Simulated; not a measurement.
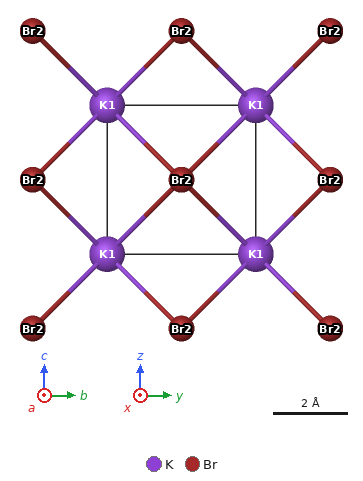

A scan of solid KBr (Pm-3m): the cell is strained along z alone, with the atoms kept at their fractional coordinates. x, y and z are the Cartesian axes of the input. The picture shows the reference cell. The picture is a ball-and-stick view of the cell of the calculation, seen along the a axis.

Level of theory: DFT PBE, scalar-relativistic, plane waves, PAW. (plane-wave cutoff 420 eV; k-point mesh 6 × 6 × 6; occupations gaussian; smearing width 0.05 eV; no spin polarisation). Energies (free energies at the smearing named) are counted from the cell as listed in its source, which wasn't relaxed.

Input
```yaml
crystal:
  lattice:
    - [4.043499, 0.0, 0.0]
    - [0.0, 4.043499, 0.0]
    - [0.0, 0.0, 4.043499]
  atoms:
    - { symbol: K, position: [0.0, 0.0, 0.0] }
    - { symbol: Br, position: [0.5, 0.5, 0.5] }
basis:
  ecutwfc: 420
kpoints:
  mp_grid: { grid: [6, 6, 6] }
hamiltonian:
  xc: pbe
scf:
  occupations: { method: gaussian, width: 0.05 }
output:
  forces: true
  stress: true
  eigenvalues: true
```

Launched with:
```bash
dft run input.yaml --threads 1 --pin off --max-ram 1228MiB --backend cpu --events-out ev --progress --plain --runs-dir out
```

**What energies does the calculation give (the strain: −0.0600, −0.0450, −0.0300, −0.0150, 0.0000, 0.0150, 0.0300, 0.0450, 0.0525, 0.0600)?**

```csv
strain,energy change (meV/atom)
−0.0600,15.6
−0.0450,8.4
−0.0300,3.5
−0.0150,0.8
0.0000,0.0
0.0150,1.0
0.0300,3.8
0.0450,8.1
0.0525,10.8
0.0600,13.8
```

Of the computed points the lowest is at the strain 0.00, 0.0 meV/atom. The curvature at zero strain, (1/V) d²E/dε², is about 39 GPa; it is C₃₃ with clamped ions. The distortion takes the space group from Pm-3m to P4/mmm. At the strain −0.06 the cell of the drawing goes c 4.043 → 3.801 Å.

As a plot:

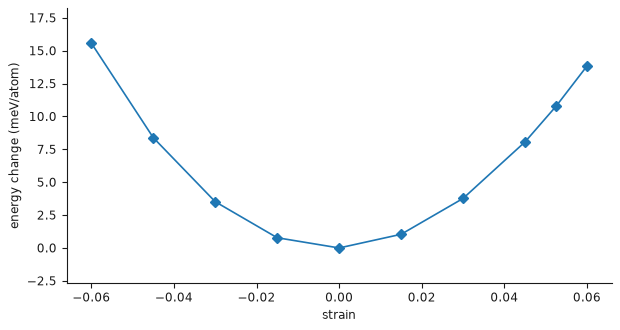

Cost: 10 of the runs behind this (PBE single point; inputs of 2 atoms) took 0.57 to 1.2 s of wall time each (median 0.91 s), on one thread (processor not recorded). The program was a development build.
